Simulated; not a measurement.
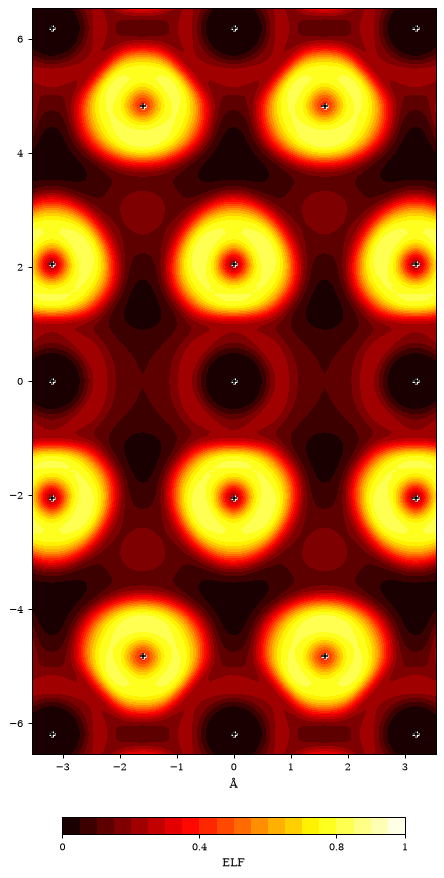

The electron localisation function on a plane through atoms (crosses mark nuclei in the plane).

All numbers below come from DFT PBEsol, scalar-relativistic, plane waves, PAW.

Candidates:
A. In$_{7}$GaCu$_{8}$Se$_{16}$, a = 8.11 Å, b = 8.11 Å, c = 11.54 Å, α = 90.00°, β = 90.00°, γ = 90.00°. Space group P-4; a generated structure, not necessarily the stable one; computed without spin polarisation.
B. SnPb$_{2}$O$_{4}$, a = 8.75 Å, b = 8.75 Å, c = 6.38 Å, α = 90.00°, β = 90.00°, γ = 90.00°. Space group P4₂/mbc; a structure from a database of computed crystals, not necessarily the ambient phase.
C. Sn$_{8}$SeS$_{7}$, a = 4.25 Å, b = 8.01 Å, c = 11.14 Å, α = 90.00°, β = 90.09°, γ = 90.00°. Space group Pm; a generated structure, not necessarily the stable one.

Which candidate gave the map?

Answer. Candidate B: SnPb$_{2}$O$_{4}$ on the (11̄0) plane of the conventional cell, which holds Sn and O. Sn–O (2.05 Å): the ELF peaks at about 0.80 in the valence shell of O, 0.6 Å from its nucleus, and is about 0.25 at the midpoint (no localised pair shows between them). Sn–O (2.11 Å): the ELF peaks at about 0.80 in the valence shell of O, 0.6 Å from its nucleus, and is about 0.25 at the midpoint: no localised pair shows between them.

Timing: 3 timed runs behind this (inputs of 16 to 32 atoms) took 41 s to 48 min of wall time each, on 4 to 8 threads of various Arm Neoverse and Intel Xeon processors. Launch command of the longest: `dft run input.yaml --threads 8 --pin off --max-ram 22528MiB --backend cpu --events-out ev --progress --plain --runs-dir out`. The hosts were shared with other jobs. The program was a development build.
